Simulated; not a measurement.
Structure data:

```xyz
8
Lattice="5.1678 0.0000 0.0000 0.0000 5.1678 0.0000 0.0000 0.0000 5.1678" Properties=species:S:1:pos:R:3 pbc="T T T"
Zr    0.0000    0.0000    0.0000
S     0.0000    2.5839    0.0000
Zr    0.0000    2.5839    2.5839
S     0.0000    0.0000    2.5839
Zr    2.5839    0.0000    2.5839
S     2.5839    2.5839    2.5839
Zr    2.5839    2.5839    0.0000
S     2.5839    0.0000    0.0000
```

**Work out the structure from the coordinates.**

It has the composition ZrS. The lattice is face-centred cubic and the space group Fm-3m (No. 225). Structure type: rock salt (NaCl type). The cell comprises 4 formula units: 4 Zr, 4 S. The Zr atoms are each bonded to six S in an octahedral arrangement at 2.58 Å. S is linked to six Zr in an octahedral arrangement at 2.58 Å. Some metal-metal contacts may not be counted. The bonds build a three-dimensional framework.

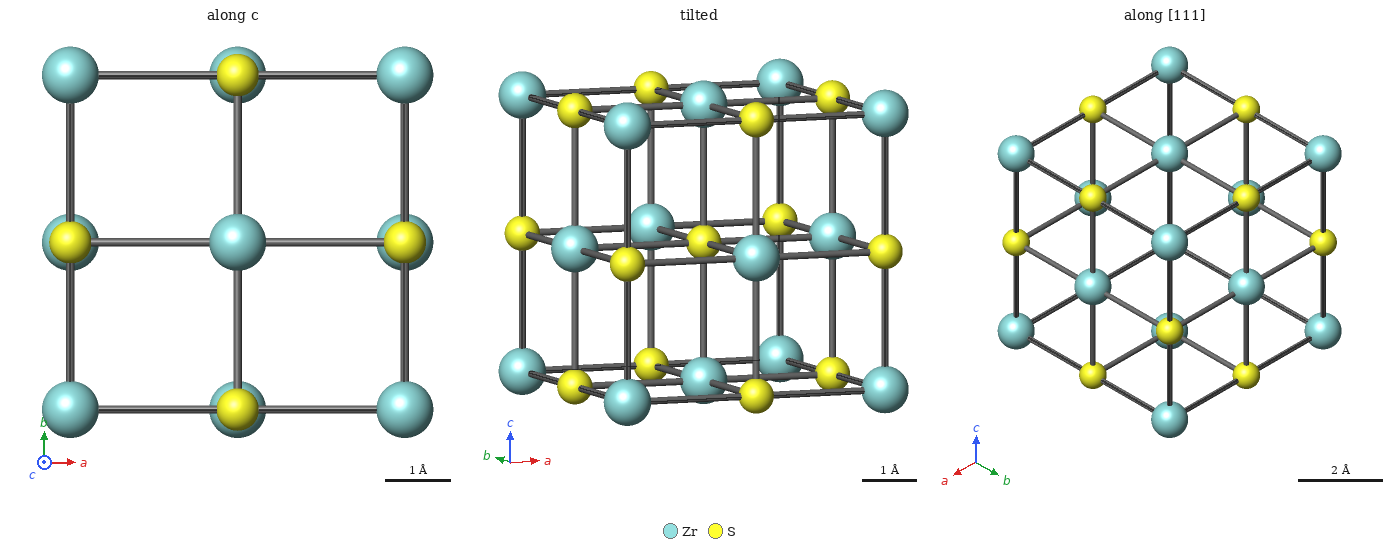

The structure above is drawn in ball-and-stick style and viewed along the c axis, slightly off an axis and along [111]. The conventional unit cell is drawn as a box.

The structure was taken from a structure based on an entry of the Crystallography Open Database. Earlier steps of the study, as a rule a relaxation of our own, may have changed the cell and positions, so they can lie some per cent off the listed ones. A calculation with the program used it as input.

A run of the PBE+D3(BJ) single point behind this (2 atoms in its input) took 2.8 s of wall time on 2 threads of AMD EPYC 7R43 (Zen 3), with a peak memory of 0.39 GiB. Command: `dft run input.yaml --threads 2 --pin off --max-ram 5120MiB --backend cpu --events-out ev --progress --plain --runs-dir out`. The host was shared, so the time is rough. The program was a development build.
